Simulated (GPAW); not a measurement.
# Cr2B (I4/mcm) in GPAW: reference runs

How does Cr2B come out in PBEsol? The cell is run as given.

All numbers are computed with GPAW 26.7.0; they aren't measurements. Logs are shortened: lines on timing, memory, paths and dates and some standing lists are left out, and cuts for length are marked. The log counts tension as positive stress, the text compression.

**1. Starting point**

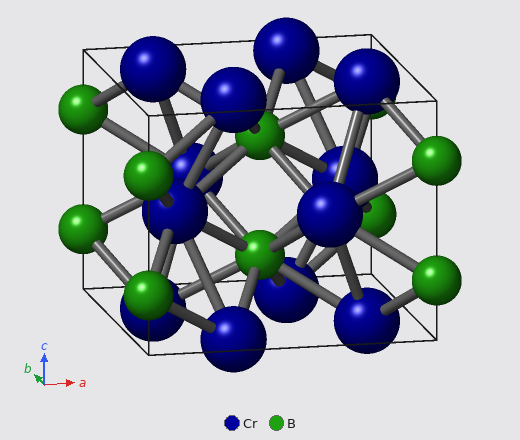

The structure, seen slightly off an axis (chromium blue, boron green).

**2. Single point, PBEsol, collinear spin, ferromagnetic start**

run.py

```python
from ase import Atoms
from ase.dft.bandgap import bandgap
from ase.io import write
from ase.units import Bohr, GPa
from gpaw import GPAW, PW, setup_paths
from gpaw.elf import elf_from_dft_calculation

setup_paths.insert(0, '.')

atoms = Atoms(['Cr', 'Cr', 'Cr', 'Cr', 'B', 'B'],
              cell=[[-2.5925, 2.5925, 2.158],
                    [2.5925, -2.5925, 2.158],
                    [2.5925, 2.5925, -2.158]],
              scaled_positions=[[0.833, 0.667, 0.5],
                                [0.333, 0.833, 0.166],
                                [0.167, 0.333, 0.5],
                                [0.667, 0.167, 0.834],
                                [0.75, 0.75, 0.0],
                                [0.25, 0.25, 0.0]],
              pbc=True)
atoms.set_initial_magnetic_moments([3.0, 3.0, 3.0, 3.0, 0.0, 0.0])

calc = GPAW(mode=PW(800),
            xc='PBEsol',
            kpts={'size': (8, 8, 8), 'gamma': True},
            occupations={'name': 'fermi-dirac', 'width': 0.05},
            nbands=35,
            convergence={'density': 1e-05, 'energy': 1e-05},
            maxiter=150,
            txt='gpaw.txt')
atoms.calc = calc
energy = atoms.get_potential_energy()
forces = atoms.get_forces()
stress = atoms.get_stress()
calc.write('gs.gpw')
write('result.traj', atoms)
print(f'Energy: {energy:.6f} eV')
print('Forces (eV/A):')
print(forces.round(4))
print('Stress (GPa):', (stress / GPa).round(3))
print('Moments:', calc.get_magnetic_moments().round(3))
print('Fermi level:', round(calc.get_fermi_level(), 4), 'eV')
print(f'Gap: {bandgap(calc)[0]:.4f} eV, direct: {bandgap(calc, direct=True)[0]:.4f} eV')

# fields on the real-space grid
write('density.cube', atoms, data=calc.get_pseudo_density() * Bohr**3)
write('potential.cube', atoms, data=calc.get_electrostatic_potential())
write('spin.cube', atoms, data=(calc.get_pseudo_density(spin=0) - calc.get_pseudo_density(spin=1)) * Bohr**3)
write('elf.cube', atoms, data=elf_from_dft_calculation(calc).data)
```

Potentials or basis: PAW data sets generated in the run's folder for this functional, pw.

Run with:

```
> gpaw-setup -f PBEsol B Cr
> OMP_NUM_THREADS=1 python run.py
```

gpaw.txt:

```text
__  _  _
 | _ |_)|_||  |
 |__||  | ||/\| - 26.7.0

Input parameters:
  mode=PW(ecut=800.0),
  convergence={'density': 1e-05, 'energy': 1e-05},
  kpts=MonkhorstPack(size=(8, 8, 8), gamma=True),
  maxiter=150,
  nbands=35,
  occupations=Occupations(name='fermi-dirac', width=0.05),
  xc=XC(name='PBEsol')

Diagonalizing LCAO Hamiltonian
Converting LCAO to pw mode

        B  Cr

        B  Crr
            Cr

Atoms  # Å, Bohr magnetons
|   | symbol |         x |         y |        z |    initial magnetic moments |
|---|--------|-----------|-----------|----------|-----------------------------|
| 0 |     Cr |  0.865895 |  1.726605 | 2.158000 | ( 0.0000,  0.0000,  3.0000) |
| 1 |     Cr |  1.726605 | -0.865895 | 2.158000 | ( 0.0000,  0.0000,  3.0000) |
| 2 |     Cr |  1.726605 |  0.865895 | 0.000000 | ( 0.0000,  0.0000,  3.0000) |
| 3 |     Cr |  0.865895 |  3.458395 | 0.000000 | ( 0.0000,  0.0000,  3.0000) |
| 4 |      B | -0.000000 |  0.000000 | 3.237000 | ( 0.0000,  0.0000,  0.0000) |
| 5 |      B |  0.000000 |  0.000000 | 1.079000 | ( 0.0000,  0.0000,  0.0000) |

Unit cell  # Å
| periodic |         x |         y |         z |  lengths |     angles |
|----------|-----------|-----------|-----------|----------|------------|
|      yes | -2.592500 |  2.592500 |  2.158000 | 4.254301 | 104.910148 |
|      yes |  2.592500 | -2.592500 |  2.158000 | 4.254301 | 104.910148 |
|      yes |  2.592500 |  2.592500 | -2.158000 | 4.254301 | 119.038164 |

Number of symmetries: 8
Symmetry operations  # r_c * U_cc + t_c -> r_c
|   | kind |            matrix            |
|---|------|------------------------------|
| 0 |  C4  |  1, 1, 1,  0, 0,-1, -1, 0, 0 |
| 1 |  E   |  1, 0, 0,  0, 1, 0,  0, 0, 1 |
| 2 |  C2  |  0, 1, 0,  1, 0, 0, -1,-1,-1 |
| 3 |  S4  |  0, 0, 1, -1,-1,-1,  0, 1, 0 |
| 4 |  C4  |  0, 0,-1,  1, 1, 1,  0,-1, 0 |
| 5 |  σ   |  0,-1, 0, -1, 0, 0,  1, 1, 1 |
| 6 |  i   | -1, 0, 0,  0,-1, 0,  0, 0,-1 |
| 7 |  S4  | -1,-1,-1,  0, 0, 1,  1, 0, 0 |

BZ-sampling:
  Number of BZ points: 512
  Number of IBZ points: 78

  Monkhorst-Pack size: [8, 8, 8]
  Monkhorst-Pack shift: [0.0625, 0.0625, 0.0625]

K-points  # in reciprocal-cell coordinates
|     |                                coordinates |     weight |
|-----|--------------------------------------------|------------|
|   0 | (  0.00000000,   0.00000000,   0.00000000) | 0.00195312 |
|   1 | (  0.12500000,  -0.12500000,   0.00000000) | 0.00781250 |
|   2 | (  0.12500000,  -0.12500000,   0.12500000) | 0.00781250 |
|   3 | (  0.12500000,   0.00000000,   0.00000000) | 0.01562500 |
|   4 | (  0.12500000,   0.12500000,  -0.12500000) | 0.00390625 |
|   5 | (  0.25000000,  -0.25000000,  -0.12500000) | 0.00781250 |
|   6 | (  0.25000000,  -0.25000000,   0.00000000) | 0.00781250 |
|   7 | (  0.25000000,  -0.25000000,   0.12500000) | 0.00781250 |
|   8 | (  0.25000000,  -0.25000000,   0.25000000) | 0.00781250 |
|   9 | (  0.25000000,  -0.12500000,  -0.12500000) | 0.01562500 |
| ... |                                            |            |
|  77 | (  0.50000000,   0.50000000,   0.50000000) | 0.00195312 |

Plane wave coefficients: 3018
Cutoff: 800.0 eV

Spin-components: 2 (collinear spins)
Bands:           35
Projectors:      34
Spin-degeneracy: 1
Datatype:        complex128

Parallelization:
  kpt:    1
  domain: 1
  band:   1

Density:
  Valence electrons: 30.0
  Components: 2
  Grid points: [28 28 28]
  Charge: 0.0  # |e|

Potential:
  Grid points: [28 28 28]

species:
  Cr:
    name:    Chromium
    Z:       24.0
    valence: 6
    core:    18
    charge:  0.0  # [|e|]
    compensation charges:
      type: gauss
      rc: 0.35  # [Å]
      lmax: 2
    cutoffs:
      filter: 2.14  # [Å]
      core: 3.04  # [Å]
    projectors
    | kind |    occ | energy [eV] | rcut [Å] |
    |------|--------|-------------|----------|
    |   4s |  1.000 |      -4.015 |    1.164 |
    |   4p |  0.000 |      -0.955 |    1.217 |
    |   3d |  5.000 |      -2.928 |    1.111 |
    |    s |        |      23.196 |    1.164 |
    |    p |        |      26.257 |    1.217 |
    |    d |        |      24.283 |    1.111 |

    Using partial waves for Cr as LCAO basis

  B:
    name:    Boron
    Z:       5.0
    valence: 3
    core:    2
    charge:  0.0  # [|e|]
    compensation charges:
      type: gauss
      rc: 0.20  # [Å]
      lmax: 2
    cutoffs:
      filter: 1.14  # [Å]
      core: 1.42  # [Å]
    projectors
    | kind |    occ | energy [eV] | rcut [Å] |
    |------|--------|-------------|----------|
    |   2s |  2.000 |      -9.361 |    0.635 |
    |   2p |  1.000 |      -3.555 |    0.635 |
    |    s |        |      17.850 |    0.635 |
    |    p |        |      23.657 |    0.635 |
    |    d |        |       0.000 |    0.635 |

    Using partial waves for B as LCAO basis

Reference energy: -115544.211136  # eV

eigensolver:
  PPCG
  Converge bands: occupied
  niter=2

density mixing:
  MSR1-Mixer
  Pratt-step length: 0.05
  Maximum mixing coefficient: 0.75
  Old densities: 10
  SVD Regularization: 0.005
  Good broyden scale: 1.0
  Trust region scale: 1.0
  Backstep threshold: 4.0
  History deletion threshold: 6.0
  Fourier metric: weight=20.0, sigma=0.015

occupation numbers:
  Fermi-Dirac:
    width: 0.0500  # eV

poisson solver:
  ecut: 6400.0  # eV

xc functional:
  name: PBEsol with 2 nearest neighbor stencil

convergence criteria:
- Maximum integral of absolute [dens]ity change: 1e-05 electrons / valence electron
- Maximum [total energy] change in last 3 cyles: 1e-05 eV / valence electron
- Maximum integral of absolute [eigenst]ate change: 4e-08 eV^2 / valence electron
maximum number of iterations: 150

SCF iterations
|iter     | |      energy | eigst |  dens |  magmom |
|---------|-|-------------|-------|-------|---------|
|iter:   1| |  -54.792009 | +0.23 |       | +11.9847|
|iter:   2| |  -54.649081 | -1.68 | -0.45 | +11.6150|
|iter:   3| |  -55.827995 | -1.39 | -0.48 |  +7.1797|
|iter:   4| |  -56.699029 | -1.75 | -0.81 |  +3.2894|
|iter:   5| |  -56.813042 | -2.03 | -1.16 |  +0.7833|
|iter:   6| |  -56.858352 | -2.35 | -1.46 |  -0.1936|
|iter:   7| |  -56.869404 | -3.08 | -1.79 |  -0.1217|
|iter:   8| |  -56.870772 | -4.06 | -2.25 |  -0.0045|
|iter:   9| |  -56.870914 | -4.60 | -2.73 |  -0.0111|
|iter:  10| |  -56.870947c| -5.47 | -3.22 |  +0.0046|
|iter:  11| |  -56.870949c| -6.18 | -3.76 |  +0.0020|
|iter:  12| |  -56.870950c| -6.91 | -4.26 |  +0.0007|
|iter:  13| |  -56.870950c| -7.56c| -4.73 |  +0.0002|
|iter:  14| |  -56.870950c| -7.76c| -5.25c|  +0.0001|

Converged in 14 steps
Energy contributions relative to reference atoms: (reference = -115544.211136)

Energy contributions:
  Kinetic:         -70.519009
  Coulomb:          44.456139
  Zero:              0.994010
  External:          0.000000
  Xc:              -31.777794
  Entropy:          -0.048591
  Spinorbit:         0.000000
  ----------------------------
  Free energy:     -56.895245
  Extrapolated:    -56.870950

dipole moment: (-7.988228, -7.988228, 6.649508)  # |e|*Ang

Total magnetic moment: (0.000000, 0.000000, 0.000056)

Local magnetic moments
|        x |        y |        z |
|----------|----------|----------|
| 0.000000 | 0.000000 | 0.000013 |  # Cr   0
| 0.000000 | 0.000000 | 0.000013 |  # Cr   1
| 0.000000 | 0.000000 | 0.000013 |  # Cr   2
| 0.000000 | 0.000000 | 0.000013 |  # Cr   3
| 0.000000 | 0.000000 | 0.000002 |  # B    4
| 0.000000 | 0.000000 | 0.000002 |  # B    5

Fermi level: 11.081
Eigenvalues  # (at kpt = [0.000, 0.000, 0.000])
| band index |      eig [eV] | occ [0-1] |      eig [eV] | occ [0-1] |
|------------|---------------|-----------|---------------|-----------|
|          0 |        -0.181 |     1.000 |        -0.181 |     1.000 |
|        ... |               |           |               |           |
|          7 |         8.547 |     1.000 |         8.547 |     1.000 |
|          8 |         8.547 |     1.000 |         8.547 |     1.000 |
|          9 |         8.664 |     1.000 |         8.664 |     1.000 |
|         10 |         8.664 |     1.000 |         8.664 |     1.000 |
|         11 |         9.234 |     1.000 |         9.234 |     1.000 |
|         12 |        10.397 |     1.000 |        10.397 |     1.000 |
[... 8 lines left out ...]
|         21 |        13.866 |     0.000 |        13.866 |     0.000 |
|         22 |        14.626 |     0.000 |        14.626 |     0.000 |
|        ... |               |           |               |           |
|         34 |        22.808 |     0.000 |        22.818 |     0.000 |

No gap
No difference between direct/indirect transitions

Forces  # eV/Ang
|        x |        y |        z |
|----------|----------|----------|
| -0.06509 |  0.06509 | -0.00000 |  # Cr   0
|  0.06509 |  0.06509 |  0.00000 |  # Cr   1
|  0.06509 | -0.06509 |  0.00000 |  # Cr   2
| -0.06509 | -0.06509 |  0.00000 |  # Cr   3
|  0.00000 |  0.00000 |  0.00000 |  # B    4
|  0.00000 |  0.00000 | -0.00000 |  # B    5

Stress tensor  # eV/Ang^3
|        x |         y |         z |
|----------|-----------|-----------|
| 0.094377 |  0.000000 |  0.000000 |
| 0.000000 |  0.094377 | -0.000000 |
| 0.000000 | -0.000000 |  0.097460 |

# Writing to gs.gpw (mode='')
```

It took 8.5 min on 1 thread of Arm Neoverse V1, shared host; peak memory 0.52 GiB.

Results:

| Quantity | Value |
| --- | --- |
| Free energy | -56.8952 eV |
| Pressure | -15.3 GPa |
| Largest force | 0.092 eV/Å |
| Band gap on the k mesh | none (metal or under the smearing width) |
| Net moment | 0.00 μB per cell |

Forces in eV/Å, atoms in the order of the input:
```
Cr  -0.065  0.065  0.000
Cr   0.065  0.065  0.000
Cr   0.065 -0.065  0.000
Cr  -0.065 -0.065  0.000
B    0.000  0.000  0.000
B    0.000  0.000  0.000
```

The maps below are laid out on the conventional cell.

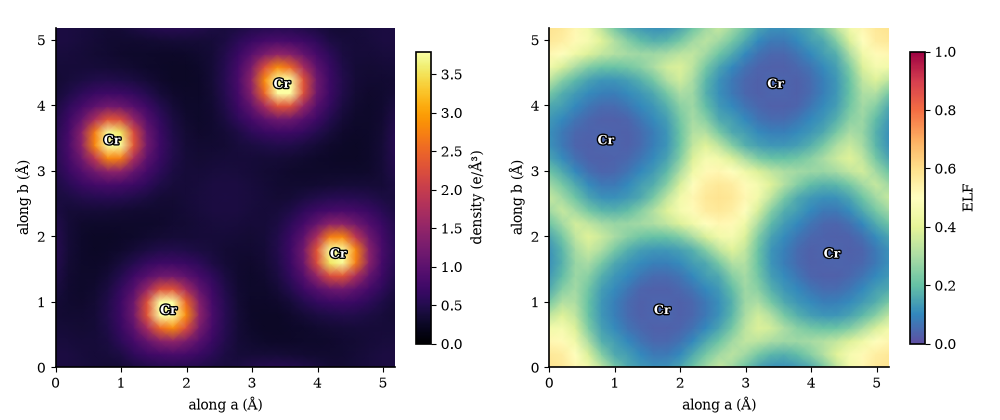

Density (left) and ELF (right) in the ab plane at z = 0.000 (fractional), which holds Cr. Only atoms in the plane are labelled; the density scale stops at 3.79 e/Å³. Both are smooth pseudo-fields of the valence electrons: close to the nuclei they are not physical.

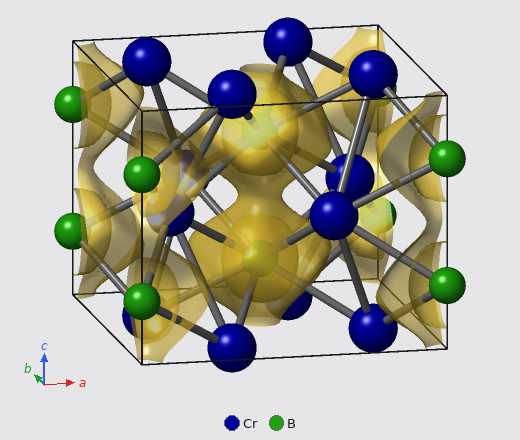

Surface of ELF = 0.54, just under the lower of the main maxima, in one cell; it is cut at the cell's faces.

ELF peaks at 0.70 beside B, off the lines to its neighbours, 0.9 Å from B; 0.60 in the shell around B, 0.9 Å from B; 0.46 between the atoms, 1.6 Å from Cr.

Caveat: the starting moments collapsed, and a magnetic state may lie lower; so large a pressure means that the cell lies far from this level's equilibrium, or that cutoff or potentials fall short.
